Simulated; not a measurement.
Take the following structure.

```
CELL_PARAMETERS angstrom
3.97250 0.00000 0.00000
0.00000 5.78089 0.00000
0.00000 0.00000 5.83077
ATOMIC_POSITIONS crystal
Ba 0.00000 0.50000 0.50828
Ti 0.50000 0.50000 0.02446
O 0.50000 0.74161 0.23156
O 0.50000 0.25839 0.23156
O 0.00000 0.50000 0.98406
Ba 0.00000 0.00000 0.00828
Ti 0.50000 0.00000 0.52446
O 0.50000 0.24161 0.73156
O 0.50000 0.75839 0.73156
O 0.00000 0.00000 0.48406
```

Characterise the structure given above.

Answer. The solid is BaTiO$_{3}$. Its lattice is base-centred orthorhombic, its space group Amm2 (No. 38). Cell content 2 Ba, 2 Ti, 6 O; Z = 2. The numbers of neighbours within bonding distance are Ba 12, Ti 6 and O 6.

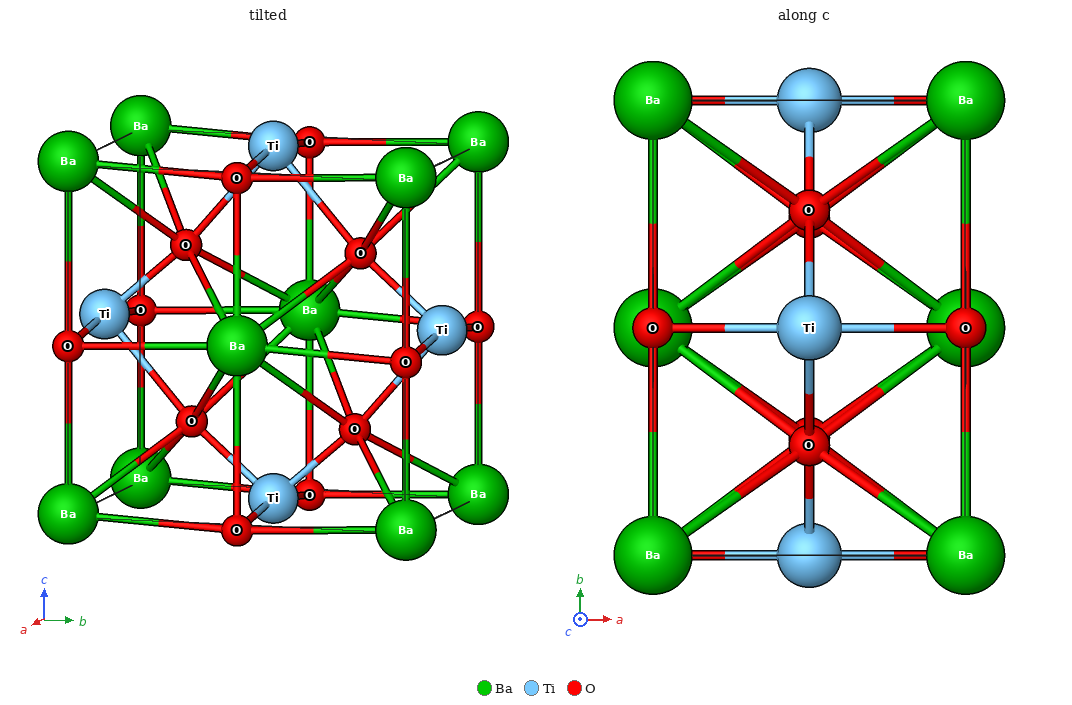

Structure drawing (ball-and-stick), viewed slightly off an axis and along the c axis. The conventional unit cell is drawn as a box.

The model was built from a structure listed in the Materials Project. Earlier steps of the study, as a rule a relaxation of our own, may have changed the cell and positions, so they can lie some per cent off the listed ones. It went into a calculation with the program.

Cost: the run behind this (5 atoms in its input) needed 4.3 s of wall time on 8 threads of Arm Neoverse V2, with a peak memory of 0.44 GiB. The command was `dft run input.yaml --threads 8 --pin off --max-ram 16384MiB --backend cpu --events-out ev --progress --plain --runs-dir out`. The host was shared, and the program was a development build.
